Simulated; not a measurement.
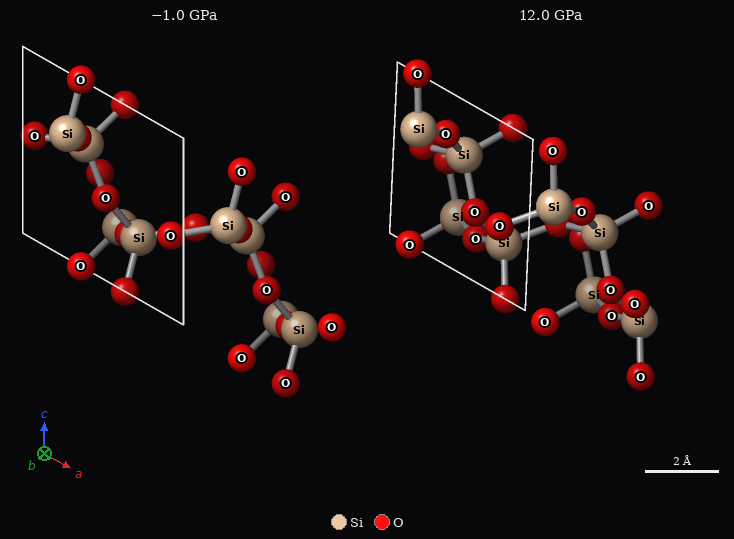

A crystal of SiO2 (set up in P2_1), relaxed (cell and atoms) at several target pressures. The picture shows the first and the last member. The picture is a ball-and-stick view of the cell of the calculation, repeated 2 × 1 × 1 with one cell outlined, seen along the b axis.

Computed with an electronic-structure code: DFT r2SCAN, scalar-relativistic, plane waves, PAW. Settings: plane-wave cutoff 500 eV; k-point mesh 6 × 4 × 6; occupations gaussian; smearing width 0.02 eV; no spin polarisation; cell and atoms relaxed; force threshold 0.008 eV/Å.

```csv
pressure (GPa),volume (Å³/atom),a (Å),b (Å),c (Å),band gap (eV)
−1.0,15.858,5.080,8.430,5.119,6.17
0.0,14.849,4.928,8.202,5.051,6.34
1.0,?,?,?,?,?
4.0,12.893,4.605,7.818,4.876,6.59
12.0,11.247,4.282,7.546,4.694,6.79
```

Question: Estimate the missing row from the others, and compare with the calculation.

Answer: Murnaghan's form V = V₀(1 + B′P/B₀)^(−1/B′), with V₀ = 14.849 Å³ from the row at zero pressure, fits the other rows with B₀ = 18.3 GPa and B′ = 5.53 (largest miss 0.026 Å³). At 1.0 GPa it gives 14.849 × (1 + 5.53 × 1.0/18.3)^(−1/5.53) = 14.157 Å³ per atom. The calculation gives 14.187 Å³/atom (a = 4.824 Å, b = 8.064 Å, c = 4.998 Å). The estimate is 0.030 Å³/atom too low. For the gap a parabola through the rows −1.0, 0.0, 4.0 gives 6.47 eV, and the calculation 6.42 eV (semilocal gaps, lower than measured ones as a rule). From the first member to the last: Si–Si 3.120 → 2.803 Å, Si–Si 3.137 → 2.829 Å, O–Si 1.605 → 1.585 Å.

The whole series:

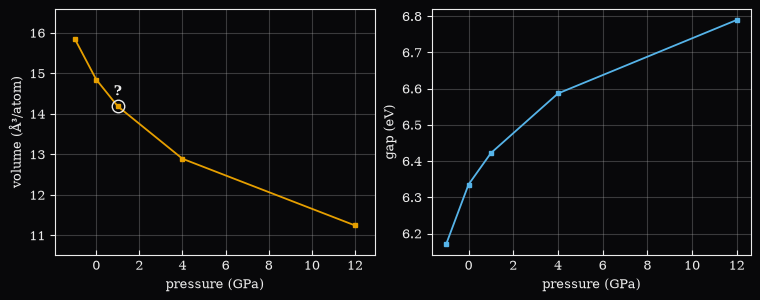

Whether another phase lies lower wasn't checked.

Time and hardware: 5 of the runs behind this (inputs of 12 atoms) needed 80 s to 6.2 min of wall time each (median 3 min), on 2 threads of Intel Xeon Platinum 8488C (Sapphire Rapids). Among them: r2SCAN cell relaxation, 80 s. Launch command: `dft run input.yaml --threads 2 --pin off --max-ram 5120MiB --backend cpu --events-out ev --progress --plain --runs-dir out`. The hosts were shared, so the times are rough. The program was a development build.
